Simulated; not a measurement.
## Two runs on InAs

System: InAs (F-43m, 2 atoms in the cell).
Method of run 1: Kohn-Sham DFT of a periodic cell, HSE06 form with a typed share of exact exchange, built-in PAW, no spin polarisation.

The structure derives from an entry of the Crystallography Open Database. Text and figures count atoms from 1; the logs count them from 0 in places.

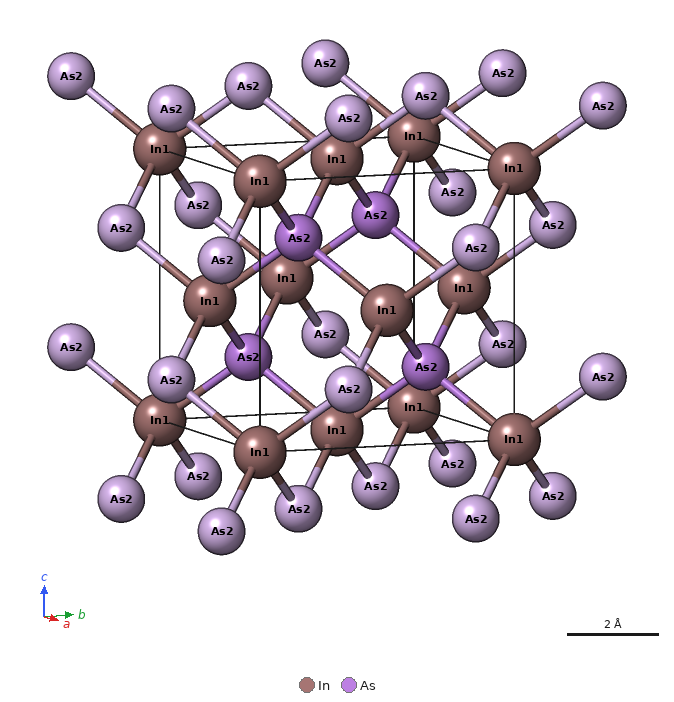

The input geometry (ball-and-stick view of the cell 4 times as large as that of the calculation, set on its symmetry axes, seen slightly off an axis; neighbours outside the cell are drawn fainter; atoms are numbered from 1 in the order of the input). An atom can appear more than once, as a periodic image.

**Input file, run 1**
```yaml
crystal:
  lattice:
    - [0.0, 3.018, 3.018]
    - [3.018, 0.0, 3.018]
    - [3.018, 3.018, 0.0]
  atoms:
    - { symbol: In, position: [0.0, 0.0, 0.0] }
    - { symbol: As, position: [0.75, 0.75, 0.75] }
hamiltonian:
  xc: { exchange: pbe, correlation: pbe, exx: { coeff: 0.1, omega: 0.2 } }
  pseudopotentials: { kind: paw }
kpoints:
  mp_grid: { grid: [4, 4, 4] }
scf:
  occupations: { method: fermi_dirac, width: 0.05 }
output:
  forces: true
  stress: true
  eigenvalues: true
```

Hardware: 1 × NVIDIA H100 80GB HBM3, 2 threads of AMD EPYC (Zen 3), 264 GiB of memory available, shared host.

**Output, shortened to warnings, some set-up lines, iterations and results (run 1)**
```
Warning: output.stress: scf.convergence.dr2_threshold = 1e-7 eV (the SCF's general default) is looser than the 2e-10 eV advised for a printed stress (1e-10 eV for each atom of the cell: 2). What an SCF threshold leaves in a stress goes as its square root, and in the free energy as the threshold itself, and one threshold admits the most on a small cell: of the crystals measured, under no hybrid …
Warning: output.stress: scf.exx.energy_threshold = 1e-6 eV is looser than the 2e-8 eV advised for a stress under a hybrid functional (1e-8 eV for each atom of the cell: 2). Every SCF of the exchange loop can meet its threshold on dr2 while the loop round them stops early: no threshold on dr2 bounds what that leaves in the stress. Set scf.exx.energy_threshold to 2e-8 eV or tighter. The threshold …
Basis set: ecut = 420 eV, 1067 PW (Γ), exchange–correlation on 60×60×60 points (8 copies of the dense FFT grid, shifted against one another)
Symmetry: 24 space group operations
k-points: 8 of 64 (time reversal used)
Initial density: superposition of atomic densities (neutral atoms: chi_scale 0, normalization atom), corrected by the library's trained network
[...]
SCF iter   1: F=—  HF=-10454.280802 eV  |F-HF|=—  |Δ(HF+E_count)|=         —  Δρ=1.09e-3  dr2=1.35e-3  ethr=1.77e-3  ⟨swp⟩=6.6  Hψ=589  notcnv=0
SCF iter   2: F=—  HF=-10454.280778 eV  |F-HF|=—  |Δ(HF+E_count)|=   2.33e-5  Δρ=3.38e-4  dr2=7.96e-5  ethr=2.86e-7  ⟨swp⟩=3.0  Hψ=757  notcnv=0
SCF iter   3: F=—  HF=-10454.280769 eV  |F-HF|=—  |Δ(HF+E_count)|=   9.26e-6  Δρ=1.39e-4  dr2=6.92e-6  ethr=2.84e-7  ⟨swp⟩=3.9  Hψ=353  notcnv=0
SCF iter   4: F=—  HF=-10454.280790 eV  |F-HF|=—  |Δ(HF+E_count)|=   2.10e-5  Δρ=2.61e-5  dr2=1.94e-7  ethr=2.47e-8  ⟨swp⟩=3.1  Hψ=314  notcnv=0
SCF iter   5: F=—  HF=-10454.280791 eV  |F-HF|=—  |Δ(HF+E_count)|=   1.03e-6  Δρ=6.06e-6  dr2=1.05e-8  ethr=6.93e-10  ⟨swp⟩=4.1  Hψ=343  notcnv=0
[... 9 lines ...]
SCF 2 stopped early in 6 iterations: F = -10456.360097 eV  dr2 = 3.48e-7
SCF iter   1: F=—  HF=-10456.360115 eV  |F-HF|=—  |Δ(HF+E_count)|=         —  Δρ=1.20e-5  dr2=4.29e-8  ethr=4.91e-8  ⟨swp⟩=2.5  Hψ=292  notcnv=0
SCF iter   2: F=—  HF=-10456.360115 eV  |F-HF|=—  |Δ(HF+E_count)|=   5.02e-8  Δρ=7.91e-6  dr2=2.64e-8  ethr=1.41e-10  ⟨swp⟩=4.2  Hψ=465  notcnv=0
SCF iter   3: F=-10456.360115 eV  HF=-10456.360115 eV  |F-HF|=1.63e-9  |Δ(HF+E_count)|=   3.93e-9  Δρ=2.46e-6  dr2=8.26e-9  ethr=8.20e-11  ⟨swp⟩=2.2  Hψ=259  notcnv=0
SCF 3 converged in 3 iterations: F = -10456.360115 eV  dr2 = 8.26e-9
  Residual-converged pass: ⟨swp⟩=3.0  Hψ=333  notcnv=0  max |occ|·‖R‖ = 2.3e-6 eV (tolerance 2.4e-6 eV)  dr2=8.23e-9  dr2_onsite=1.96e-10  max |Δocc| = 4.1e-11
hybrid outer 2: dexx = +2.382e-8 eV, tail = 1.71e-8 eV, Δε = 1.08e-3 eV (about 1.56e-4 eV left of the loop's levels)
hybrid SCF converged: 2 outer / 9 inner (+7 warm-up), last move |dexx| = 2.38e-8 eV, tail = 1.71e-8 eV
Stability not checked: this state was not tested for a lower state beside it, because the functional holds exact exchange (a hybrid, or Hartree-Fock), whose exchange loop this test does not read (fock_operator; see scf.lower_state_search)
Free energy (F): -10456.360115 eV
Frozen-core exchange: fock
Harris-Foulkes:  -10456.360115 eV  (|F-HF|=1.63e-9)
Internal energy: -10456.357176 eV  (E = F + TS)
E sigma→0 (E₀):  -10456.358645 eV
Entropy (-TS):   -0.002940 eV (-1.470 meV/atom)
Fermi energy:    7.893204 eV
--- Per-component energies (eV) ---
  E_band       = -335.361240
  E_kinetic    = 347.498043
  E_local      = -3269.885343  (includes V_loc(G=0)·N_el)
  E_nonlocal   = -303.248074
  E_hartree    = 1585.021844
  E_xc         = -270.582727
  E_vxc        = -164.395692  (∫ρ·V_xc dr)
  E_exx        = -37.570884  (= α·E_x^exact, valence–valence)
  E_paw        = -5979.695424  (= ΣΔE_a)
  E_vpaw       = -40.230920  (= ΣTr[D̂ρ^β])
  E_aug_tail   = 0.000035  (compensation charges beyond the density's cutoff)
  E_ewald      = -2527.799418
  E_core_change = -0.095230  (= ΣΔE_core)
  E_smearing   = -0.002940  (= −TS)
  E_closure    = 0.000003  (closes the sum)
  Σ components = -10456.360115   (vs F -10456.360115, Δ=-1.82e-12)
--- Forces (eV/Å), atoms counted from 1 ---
  atom   1  In    -0.00000000    -0.00000000     0.00000000
  atom   2  As     0.00000000    -0.00000000    -0.00000000
  max |Σ_I F_I| component: 3.12e-16 eV/Å
--- Stress (GPa, compression-positive) ---
        3.774929       0.000000      -0.000000
       -0.000000       3.774929       0.000000
       -0.000000       0.000000       3.774929
  P = ⅓ Tr σ = 3.7749 GPa (37.749 kbar)
```

Run 2 used a changed input.

**The two runs side by side**

```tsv
quantity	run 1	run 2
outcome	converged	converged
free energy per atom (eV)	−5228.1801	−5227.6583
energy per atom, smearing taken to zero (eV)	−5228.1793	−5227.6574
gap on the mesh (eV)	0.11	0.00
pressure (GPa)	3.77	4.39
largest force (eV/Å)	0.000	0.000
SCF iterations	16	14
irreducible k-points	8	8
plane waves at Γ	1067	1067
wall time (shared host)	9.6 s	8.4 s
```

Which change of the input explains these differences?

The change (lines with − go, lines with + come):
```diff
-  xc: { exchange: pbe, correlation: pbe, exx: { coeff: 0.1, omega: 0.2 } }
+  xc: { exchange: pbe, correlation: pbe, exx: { coeff: 0.05, omega: 0.2 } }
```

The total energies belong to different methods, so their difference says nothing on which is more stable or more accurate. The gap of 0.11 eV on the mesh closes. The pressure goes from 3.77 to 4.39 GPa. The SCF takes 14 iterations against 16.

**Output, shortened to warnings, some set-up lines, iterations and results (run 2)**
```
Warning: output.stress: scf.convergence.dr2_threshold = 1e-7 eV (the SCF's general default) is looser than the 2e-10 eV advised for a printed stress (1e-10 eV for each atom of the cell: 2). What an SCF threshold leaves in a stress goes as its square root, and in the free energy as the threshold itself, and one threshold admits the most on a small cell: of the crystals measured, under no hybrid …
Warning: output.stress: scf.exx.energy_threshold = 1e-6 eV is looser than the 2e-8 eV advised for a stress under a hybrid functional (1e-8 eV for each atom of the cell: 2). Every SCF of the exchange loop can meet its threshold on dr2 while the loop round them stops early: no threshold on dr2 bounds what that leaves in the stress. Set scf.exx.energy_threshold to 2e-8 eV or tighter. The threshold …
Basis set: ecut = 420 eV, 1067 PW (Γ), exchange–correlation on 60×60×60 points (8 copies of the dense FFT grid, shifted against one another)
Symmetry: 24 space group operations
k-points: 8 of 64 (time reversal used)
Initial density: superposition of atomic densities (neutral atoms: chi_scale 0, normalization atom), corrected by the library's trained network
[...]
SCF iter   1: F=—  HF=-10454.280496 eV  |F-HF|=—  |Δ(HF+E_count)|=         —  Δρ=1.01e-3  dr2=1.19e-3  ethr=1.77e-3  ⟨swp⟩=6.6  Hψ=590  notcnv=0
SCF iter   2: F=—  HF=-10454.280540 eV  |F-HF|=—  |Δ(HF+E_count)|=   4.36e-5  Δρ=3.21e-4  dr2=6.43e-5  ethr=2.30e-7  ⟨swp⟩=3.0  Hψ=755  notcnv=0
SCF iter   3: F=—  HF=-10454.280538 eV  |F-HF|=—  |Δ(HF+E_count)|=   1.59e-6  Δρ=1.37e-4  dr2=6.54e-6  ethr=2.29e-7  ⟨swp⟩=3.9  Hψ=362  notcnv=0
SCF iter   4: F=—  HF=-10454.280558 eV  |F-HF|=—  |Δ(HF+E_count)|=   1.98e-5  Δρ=3.22e-5  dr2=2.79e-7  ethr=2.33e-8  ⟨swp⟩=3.1  Hψ=305  notcnv=0
SCF iter   5: F=—  HF=-10454.280560 eV  |F-HF|=—  |Δ(HF+E_count)|=   1.54e-6  Δρ=5.42e-6  dr2=1.07e-8  ethr=9.96e-10  ⟨swp⟩=4.1  Hψ=341  notcnv=0
[... 7 lines ...]
SCF iter   5: F=-10455.316607 eV  HF=-10455.316607 eV  |F-HF|=2.79e-8  |Δ(HF+E_count)|=   3.40e-7  Δρ=7.46e-6  dr2=5.22e-8  ethr=7.41e-9  ⟨swp⟩=3.0  Hψ=317  notcnv=0
SCF 2 converged in 5 iterations: F = -10455.316607 eV  dr2 = 5.22e-8
SCF iter   1: F=—  HF=-10455.316609 eV  |F-HF|=—  |Δ(HF+E_count)|=         —  Δρ=8.23e-6  dr2=2.75e-8  ethr=3.30e-9  ⟨swp⟩=6.2  Hψ=399  notcnv=0
SCF iter   2: F=-10455.316609 eV  HF=-10455.316609 eV  |F-HF|=2.75e-10  |Δ(HF+E_count)|=   1.34e-8  Δρ=3.89e-6  dr2=4.05e-9  ethr=9.73e-11  ⟨swp⟩=3.6  Hψ=376  notcnv=0
SCF 3 converged in 2 iterations: F = -10455.316609 eV  dr2 = 4.05e-9
  Residual-converged pass: ⟨swp⟩=3.0  Hψ=331  notcnv=0  max |occ|·‖R‖ = 2.2e-6 eV (tolerance 2.4e-6 eV)  dr2=4.15e-9  dr2_onsite=9.14e-10  max |Δocc| = 8.0e-12
hybrid outer 2: dexx = +1.027e-9 eV, tail = 9.88e-9 eV, Δε = 4.96e-4 eV (about 1.59e-4 eV left of the loop's levels)
hybrid SCF converged: 2 outer / 7 inner (+7 warm-up), last move |dexx| = 1.03e-9 eV, tail = 9.88e-9 eV
Stability not checked: this state was not tested for a lower state beside it, because the functional holds exact exchange (a hybrid, or Hartree-Fock), whose exchange loop this test does not read (fock_operator; see scf.lower_state_search)
Free energy (F): -10455.316609 eV
Frozen-core exchange: fock
Harris-Foulkes:  -10455.316609 eV  (|F-HF|=2.75e-10)
Internal energy: -10455.313175 eV  (E = F + TS)
E sigma→0 (E₀):  -10455.314892 eV
Entropy (-TS):   -0.003434 eV (-1.717 meV/atom)
Fermi energy:    7.927554 eV
--- Per-component energies (eV) ---
  E_band       = -321.972968
  E_kinetic    = 347.655450
  E_local      = -3269.446317  (includes V_loc(G=0)·N_el)
  E_nonlocal   = -303.260754
  E_hartree    = 1584.343293
  E_xc         = -282.724737
  E_vxc        = -171.735980  (∫ρ·V_xc dr)
  E_exx        = -18.772121  (= α·E_x^exact, valence–valence)
  E_paw        = -5985.261613  (= ΣΔE_a)
  E_vpaw       = -56.327894  (= ΣTr[D̂ρ^β])
  E_aug_tail   = 0.000035  (compensation charges beyond the density's cutoff)
  E_ewald      = -2527.799418
  E_core_change = -0.046993  (= ΣΔE_core)
  E_smearing   = -0.003434  (= −TS)
  E_closure    = -0.000000  (closes the sum)
  Σ components = -10455.316609   (vs F -10455.316609, Δ=0.00e0)
--- Forces (eV/Å), atoms counted from 1 ---
  atom   1  In    -0.00000000     0.00000000     0.00000000
  atom   2  As     0.00000000    -0.00000000     0.00000000
  max |Σ_I F_I| component: 2.38e-16 eV/Å
--- Stress (GPa, compression-positive) ---
        4.394286       0.000000      -0.000000
        0.000000       4.394286       0.000000
       -0.000000       0.000000       4.394286
  P = ⅓ Tr σ = 4.3943 GPa (43.943 kbar)
```

For both runs: Warnings: the exchange loop's threshold is looser than advised for the stress; the SCF threshold is looser than advised for the printed stress.
